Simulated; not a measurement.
**Single-point calculation, with input and output: WC (part 2 of 2)**

The same run, continued: WC (slab, 32 atoms in the cell); DFT PBE, scalar-relativistic, plane waves, PAW, no spin polarisation; cutoff 420 eV, 4×3×1 k-mesh, Gaussian smearing of 0.1 eV. The structure derives from an entry of the Crystallography Open Database. It belongs to a series of runs on one base structure; here: the slab at its places in the relaxed adsorbed structure.

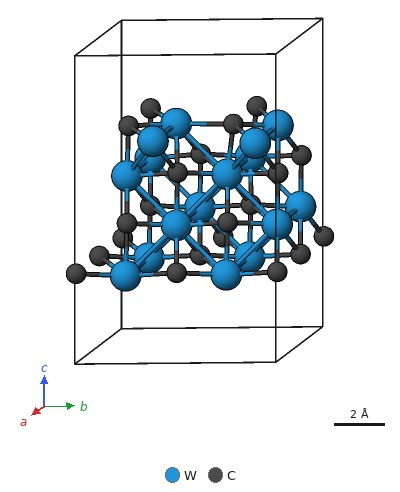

Fig. 1: The input geometry (ball-and-stick view of the cell of the calculation, with the vacuum cut short, seen slightly off an axis). An atom can appear more than once, as a periodic image.

### Output, continued
```
  k-point 1: bands = ["-70.6637", "-70.6602", "-70.6374", "-70.6342", "-70.6151", "-70.5977", "-70.5852", "-70.5669", "-70.5615", "-70.5339", "-70.4980", "-70.4725", "-70.4212", "-70.3940", "-70.3835", "-70.3583", "-35.2525", "-35.2447", "-35.2312", "-35.2112", "-35.2064", "-35.1764", "-35.1713", "-35.1496", "-35.1494", "-35.1411", "-35.1045", "-35.0715", "-35.0640", "-35.0540", "-35.0031", "-35.0023", "-34.9695", "-34.9613", "-34.9591", "-34.9436", "-34.8893", "-34.8638", "-34.8496", "-34.8264",
      "-34.7924", "-34.7746", "-34.7117", "-34.6898", "-34.6877", "-34.6785", "-34.6607", "-34.6588", "-34.6224", "-34.6143", "-34.5931", "-34.5849", "-34.5801", "-34.5779", "-34.5698", "-34.5620", "-34.5269", "-34.5088", "-34.5038", "-34.4981", "-34.4835", "-34.4719", "-34.3951", "-34.3681", "-10.0857", "-9.2265", "-8.6230", "-7.9878", "-7.6817", "-7.6596", "-7.6080", "-7.4846", "-7.4490", "-7.3847", "-7.1255", "-6.8954", "-6.8911", "-6.7007", "-6.4976", "-6.4752",
      "-3.6819", "-3.2697", "-3.2315", "-3.1593", "-3.0617", "-3.0545", "-3.0262", "-2.6465", "-2.4582", "-2.4094", "-2.4005", "-2.0378", "-2.0060", "-1.7500", "-1.6796", "-1.6427", "-1.1390", "-0.5916", "-0.5735", "-0.5452", "-0.4528", "-0.3149", "-0.3134", "-0.3036", "-0.1793", "-0.0323", "0.0329", "0.0635", "0.0741", "0.2772", "0.3394", "0.4400", "0.4797", "0.4883", "0.6376", "0.6523", "0.7591", "0.8046", "1.0151", "1.0435",
      "1.1340", "1.2617", "1.3049", "1.3062", "1.4709", "1.5326", "1.6720", "1.7969", "1.9890", "2.0491", "2.3487", "2.3879", "2.3945", "2.4101", "2.4944", "2.5268", "2.6069", "2.8123", "2.8414", "2.9242", "3.0632", "3.5797", "3.5981", "3.6722", "3.7044", "3.8648", "3.9569", "4.3945", "4.4045", "4.4242", "4.6567", "4.6620", "4.8462", "4.8467", "4.9255", "5.3331", "5.3565", "5.4878", "5.4923", "5.6959",
      "5.6968", "5.7163", "5.9620", "6.0780", "6.4785", "6.7306", "6.8756", "6.9544", "7.0472", "7.2457", "7.2840", "7.3137", "7.4650", "7.5276", "7.5656", "7.5844"]
  k-point 2: bands = ["-70.6601", "-70.6562", "-70.6412", "-70.6380", "-70.6111", "-70.5926", "-70.5896", "-70.5714", "-70.5584", "-70.5371", "-70.4943", "-70.4762", "-70.4179", "-70.3973", "-70.3797", "-70.3620", "-35.2330", "-35.2023", "-35.1948", "-35.1832", "-35.1777", "-35.1530", "-35.1372", "-35.1310", "-35.1195", "-35.1041", "-35.0747", "-35.0669", "-35.0508", "-35.0328", "-34.9860", "-34.9680", "-34.9588", "-34.9438", "-34.9372", "-34.9150", "-34.8795", "-34.8670", "-34.8595", "-34.8275",
      "-34.8155", "-34.7775", "-34.7544", "-34.7321", "-34.7137", "-34.6970", "-34.6922", "-34.6796", "-34.6422", "-34.6329", "-34.6122", "-34.6013", "-34.5936", "-34.5792", "-34.5770", "-34.5626", "-34.5557", "-34.5325", "-34.5278", "-34.5082", "-34.4876", "-34.4858", "-34.4605", "-34.4269", "-10.0811", "-8.6499", "-8.3796", "-8.2315", "-7.9471", "-7.7860", "-7.6455", "-7.5158", "-7.4551", "-7.2645", "-7.1555", "-7.0298", "-6.8850", "-6.6045", "-6.5801", "-6.4711",
      "-3.6831", "-2.9956", "-2.9284", "-2.9105", "-2.7351", "-2.6502", "-2.5933", "-2.4933", "-2.1793", "-2.1290", "-2.0571", "-1.7615", "-1.6599", "-1.5584", "-1.5074", "-1.4443", "-1.2345", "-1.1535", "-0.7372", "-0.7008", "-0.6949", "-0.6744", "-0.4931", "-0.3409", "-0.3073", "-0.0952", "-0.0911", "-0.0046", "0.0092", "0.0943", "0.1271", "0.1723", "0.2958", "0.3387", "0.5263", "0.5428", "0.6835", "0.7250", "0.7760", "0.9777",
      "1.0346", "1.0466", "1.1179", "1.2157", "1.2832", "1.5020", "1.5359", "1.8646", "1.9509", "2.0541", "2.0628", "2.0959", "2.2398", "2.2902", "2.4455", "2.5425", "2.5725", "2.6918", "2.7890", "2.8451", "2.9213", "3.3601", "3.6846", "3.7043", "3.8430", "3.9049", "3.9519", "4.1230", "4.1384", "4.2572", "4.4052", "4.7120", "4.7817", "4.8735", "5.0087", "5.0835", "5.1460", "5.2058", "5.3840", "5.4330",
      "5.6935", "5.8438", "6.1221", "6.3048", "6.4729", "6.6109", "6.7053", "6.8260", "6.9884", "7.1474", "7.2274", "7.2498", "7.4348", "7.4537", "7.5484", "7.6250"]
  k-point 6: bands = ["-70.6521", "-70.6492", "-70.6474", "-70.6468", "-70.6009", "-70.5997", "-70.5826", "-70.5818", "-70.5537", "-70.5417", "-70.4865", "-70.4840", "-70.4127", "-70.4026", "-70.3710", "-70.3707", "-35.1954", "-35.1807", "-35.1676", "-35.1523", "-35.1495", "-35.1241", "-35.1081", "-35.0966", "-35.0794", "-35.0690", "-35.0517", "-35.0223", "-35.0007", "-34.9808", "-34.9785", "-34.9696", "-34.9399", "-34.9321", "-34.9190", "-34.9114", "-34.8503", "-34.8487", "-34.8409", "-34.8387",
      "-34.8157", "-34.8142", "-34.7779", "-34.7752", "-34.7453", "-34.7386", "-34.7305", "-34.7296", "-34.6582", "-34.6538", "-34.6500", "-34.6358", "-34.6040", "-34.5981", "-34.5974", "-34.5826", "-34.5653", "-34.5596", "-34.5426", "-34.5363", "-34.5065", "-34.5021", "-34.4835", "-34.4809", "-9.3688", "-9.0033", "-8.6522", "-8.1646", "-7.9183", "-7.8904", "-7.6681", "-7.6133", "-7.2817", "-7.1860", "-7.1107", "-6.9386", "-6.8915", "-6.7586", "-6.5799", "-6.4924",
      "-3.1354", "-2.8747", "-2.7940", "-2.6970", "-2.6288", "-2.5444", "-2.4362", "-2.1600", "-2.1494", "-2.0338", "-1.9843", "-1.9479", "-1.7419", "-1.5585", "-1.5077", "-1.4020", "-1.1151", "-1.0184", "-0.9316", "-0.8525", "-0.7462", "-0.6035", "-0.4896", "-0.4811", "-0.3971", "-0.2227", "-0.1534", "-0.0421", "0.0466", "0.1480", "0.1739", "0.2111", "0.4999", "0.5520", "0.6211", "0.6397", "0.6851", "0.7783", "0.8117", "0.8759",
      "0.9687", "1.0011", "1.1035", "1.1734", "1.2214", "1.4976", "1.5743", "1.6427", "1.8169", "1.8461", "1.9103", "2.0019", "2.3446", "2.3890", "2.4401", "2.4474", "2.5793", "2.6726", "2.7820", "2.8234", "2.8413", "2.9894", "3.2002", "3.2619", "3.3196", "3.4987", "3.5289", "4.1353", "4.2590", "4.3259", "4.3479", "4.4196", "4.5085", "4.5908", "4.6072", "4.9649", "5.1816", "5.2676", "5.2809", "5.3747",
      "5.6328", "5.6754", "5.8765", "6.1049", "6.3452", "6.4736", "6.5832", "6.6988", "6.9756", "7.0805", "7.2129", "7.3253", "7.3744", "7.4586", "7.5148", "7.5768"]
```

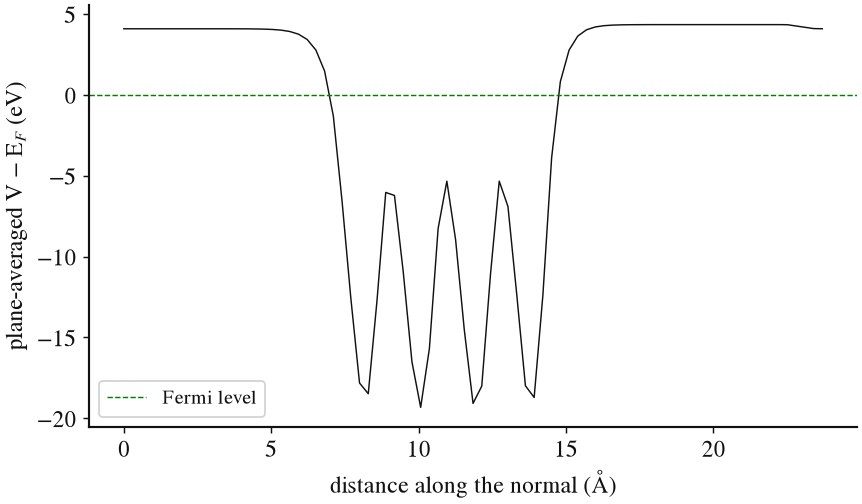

Fig. 2: Plane average of the electrostatic potential energy of an electron across the cell, from the Fermi level. The vacuum level lies 4.35 eV above the Fermi level on the upper side and 4.09 eV on the lower.

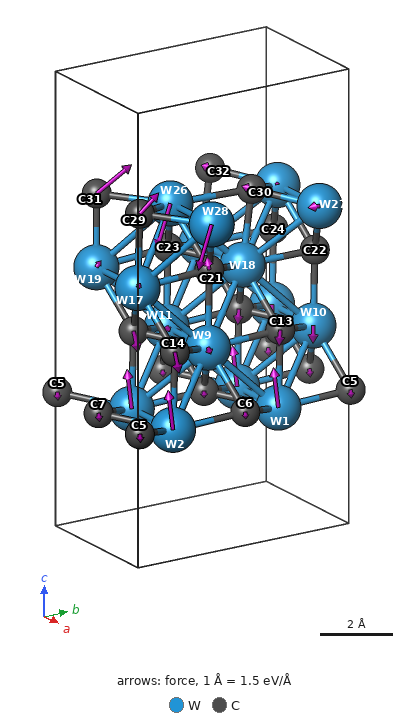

Fig. 3: Forces on the atoms as pink arrows (ball-and-stick view of the cell of the calculation, with the vacuum cut short, seen slightly off an axis; atoms are numbered from 1 in the order of the input); the smallest are left out. The largest act on W28 (2.04 eV/Å); W26 (2.02 eV/Å); C31 (1.96 eV/Å); W3 (1.81 eV/Å), among others. The geometry is not a stationary point of this energy.

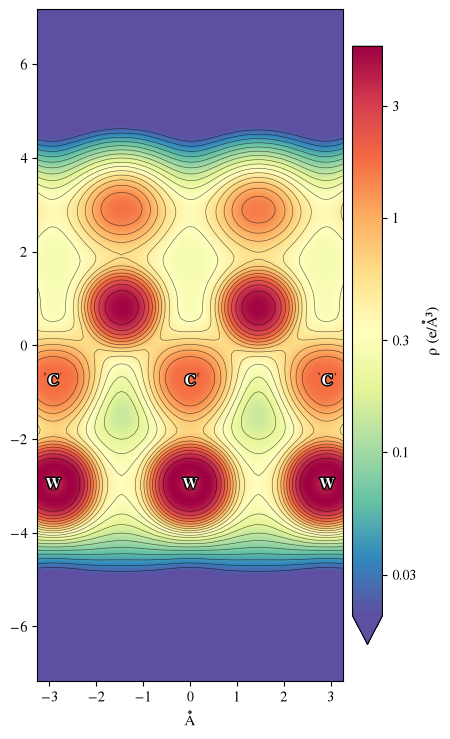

Fig. 4: Valence pseudo-density on the (010) plane of the calculation cell, a cut from vacuum to vacuum. The section cuts through W and C sites. W–C (2.21 Å): the density is about 0.66 e/Å³ at the midpoint. The density dies away to nearly zero in the vacuum. Core electrons are frozen (PAW), so the fields are smoothed inside the atomic spheres.

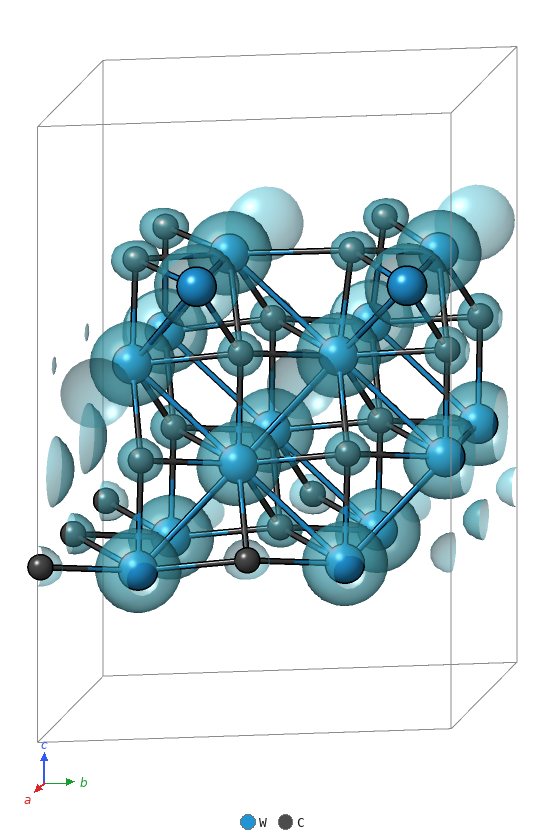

Fig. 5: Isosurface of the valence electron density at 1.5 e/Å³ (cyan), seen slightly off an axis. Sticks mark near contacts. At this value the density breaks into separate islands; it holds about 45 % of the electrons treated as valence (semicore included). It is pinched off along the W–C (2.05 Å), W–W (2.82 Å), W–C (2.10 Å) and W–C (2.15 Å) contacts. On the grid the lowest density along these lines, outside the cores, is 0.91 e/Å³ (W–C, 2.05 Å), 0.38 e/Å³ (W–W, 2.82 Å), 0.77 e/Å³ (W–C, 2.10 Å) and 0.75 e/Å³ (W–C, 2.15 Å).

The PBE single point behind this (32 atoms in its input) took 26 s (wall time) on 4 threads of Intel Xeon 6975P-C (Granite Rapids), with a peak memory of 3.5 GiB. The command was `dft run input.yaml --threads 4 --pin off --max-ram 10240MiB --backend cpu --events-out ev --progress --plain --runs-dir out`. The host was shared with other jobs. The program was a development build.
